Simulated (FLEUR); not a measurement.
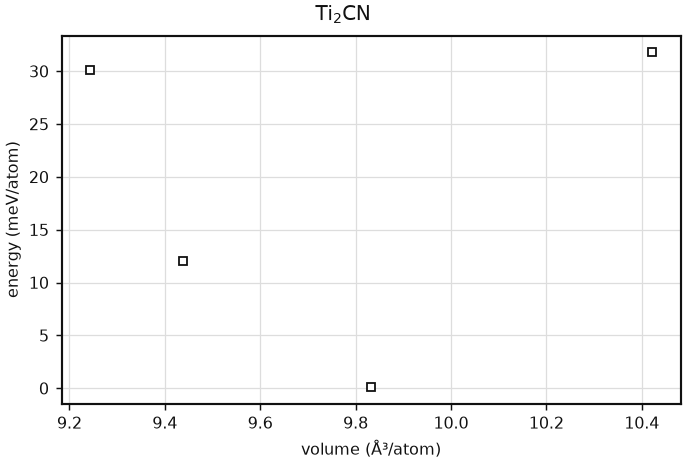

The plot gives the computed energy against volume for Ti₂CN, space group R-3m (No. 166).

Structure:
```
CELL_PARAMETERS angstrom
1.51362 0.87389 4.95553
-1.51362 0.87389 4.95553
0.00000 -1.74778 4.95553
ATOMIC_POSITIONS crystal
Ti 0.25077 0.25077 0.25077
Ti 0.74923 0.74923 0.74923
N 0.50000 0.50000 0.50000
C 0.00000 0.00000 0.00000
```

How it was computed, with FLEUR MaX-R8.1 (later development tree): all-electron LAPW DFT, no spin polarisation; energies at scaled volumes of the given cell, shape and fractions fixed, counted from the fit's minimum, third-order Birch-Murnaghan fit. Level: r2SCAN.

- k mesh: 10×10×10
- occupations: Fermi–Dirac
- smearing width: 0.05 eV
- potentials: all electron
- program settings: basis FLAPW, kmax 4.78 1/bohr

The point at volume 10.23 Å³/atom is left out of the plot. What does the calculation give there?

```
volume (Å³/atom)  energy (meV/atom)
           10.23              15.48
```

Caveats: the atomic fractions, and in a volume scan the shape, are frozen while scaling, which makes layered, chain and framework solids too stiff.
